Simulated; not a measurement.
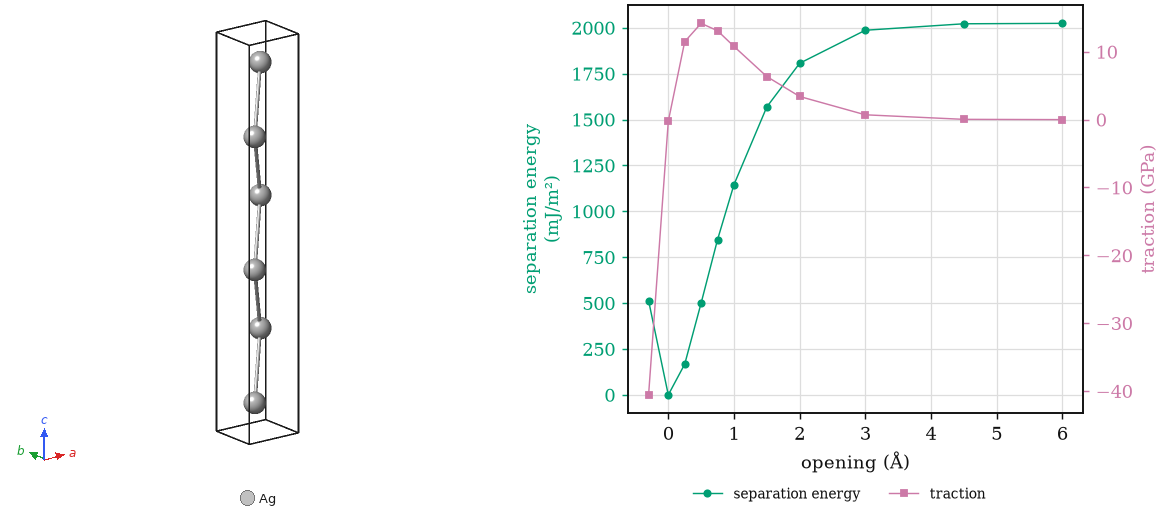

How it was computed, with an electronic-structure code: rigid opening of a crystal across a plane by lengthening cell vector c along the normal, one cut a cell, unrelaxed, by plane-wave density functional theory with PAW datasets, free energies less that of the undisturbed cell; scalar-relativistic. Level: PBEsol, no spin polarisation.

| setting | value |
| --- | --- |
| wave cutoff | 420 eV |
| k mesh | 24×24×5 |
| occupations | Gaussian |
| smearing width | 0.15 eV |
| k shift | (0, 0, 0) (mesh steps) |
| start | relaxed |
| height of the cut | 0 (fraction of cell vector c) |

Structure:
```
CELL_PARAMETERS angstrom
-2.86706 0.00000 0.00000
-1.43353 -2.48295 0.00000
0.00000 0.00000 14.07214
ATOMIC_POSITIONS crystal
Ag 0.33333 0.33333 0.74998
Ag 0.33333 0.33333 0.08332
Ag 0.33333 0.33333 0.41665
Ag 0.66667 0.66667 0.91665
Ag 0.66667 0.66667 0.24998
Ag 0.66667 0.66667 0.58332
```

Separation energy and traction against opening for Ag, space group P6_3/mmc (No. 194). The cell is drawn beside the plot.

The energy levels off at about 2020 mJ/m², the work of separating the two rigid halves, or 1010 mJ/m² for each new face on average. The energy rises on both sides of the starting structure, which is therefore the lowest of these points. The separation energy is 513.3 mJ/m² at opening −0.30 Å and 2024.2 mJ/m² at 6.00 Å; the lowest computed point is at opening 0.00 Å (0.0 mJ/m²), in a single well. The traction goes from −40.57 GPa at opening −0.30 Å to 0.00 GPa at 6.00 Å, not monotonically, with a high of 14.19 GPa at 0.50 Å. The greatest sampled traction is 14.2 GPa.

Run times: 11 of the runs behind this (PBEsol single point; inputs of 6 atoms) took 31 to 80 s of wall time each (median 46 s), on 2 threads of Arm Neoverse V2. Launch command: `dft run input.yaml --threads 2 --pin off --max-ram 5120MiB --backend cpu --events-out ev --progress --plain --runs-dir out`. The hosts were shared, and the program was a development build.
